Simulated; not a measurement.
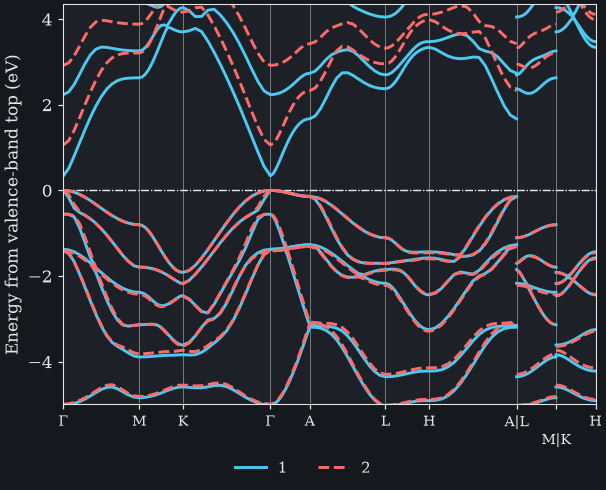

Band structures of ZnCdSeS, space group P3m1 (No. 156), 4 atoms in the cell (a = 4.108 Å, c = 6.828 Å (hexagonal axes)), by two methods on the same cell. Each is counted from its own valence-band top.

Which curve is which? The methods: r2SCAN, LDA.

1 is LDA; 2 is r2SCAN. LDA gives a gap of 0.34 eV along the path and r2SCAN gives a gap of 1.06 eV along the path.

Settings. LDA: built-in PAW, no spin polarisation, no spin-orbit coupling, 8×8×4 k mesh, 420 eV cutoff, Fermi-Dirac smearing of 0.05 eV. r2SCAN: built-in PAW, no spin polarisation, no spin-orbit coupling, 8×8×4 k mesh, 500 eV cutoff, Fermi-Dirac smearing of 0.05 eV.

The cell is at −5 GPa in LDA and −2 GPa in r2SCAN. Spin-orbit coupling is left out, which matters for Se. The PAW data sets were made with another functional. LDA, GGA and most meta-GGA functionals understate gaps. The cell comes from a database of computed structures, and whether it is the stable form of this composition wasn't checked.

Wall times with 4 atoms in the input: LDA band structure, 26 s; r2SCAN band structure, 37 s. They ran on one thread of Intel Xeon at 2.3 GHz. Each time covers all that its run computed. The hosts were shared, and the program was a development build.
